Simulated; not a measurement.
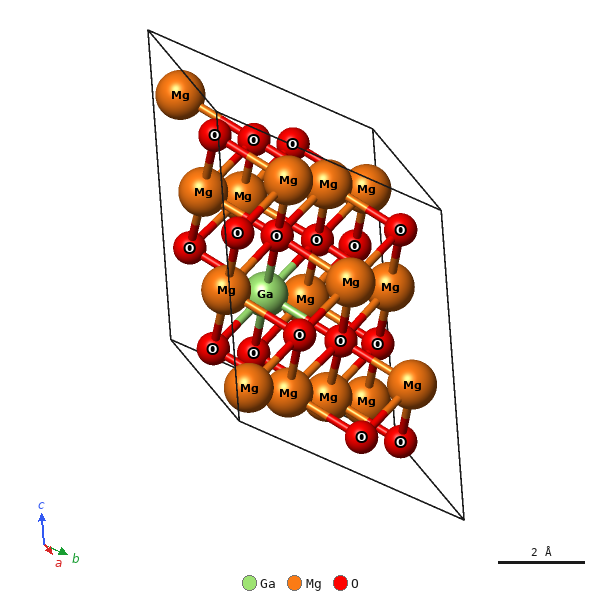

View slightly off an axis, drawn as a ball-and-stick model. Thin lines show the supercell, with boundary atoms drawn in all their periodic places. The host is MgO, in a cell of 32 sites, and the cell is neutral.

Where does the cell differ from the host, and how?

Gallium on a magnesium site (a substitutional impurity). It is bonded to six O in an octahedral arrangement at about 2.2 Å.

Results below were computed with an electronic-structure code, DFT PBEsol, scalar-relativistic, plane waves, PAW; the settings were plane waves to 420 eV, Brillouin-zone sampling on a 2×2×2 mesh, Gaussian smearing of 0.02 eV, collinear spins.

Does the defect leave unpaired spin?

Yes, a net moment of 1.0 μB per cell in this solution.

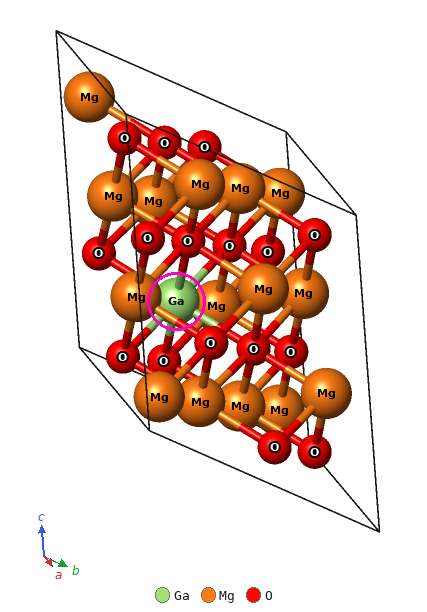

The same cell with a ring at the defect's site.

The atoms were relaxed in the host's cell with DFT PBEsol, scalar-relativistic, plane waves, PAW.

Timing: the PBEsol relaxation behind this (32 atoms in its input) took 20 s (wall time) on 8 threads of Arm Neoverse V1, with a peak memory of 1.1 GiB. The machine was shared, so the time is rough. The program was a development build.
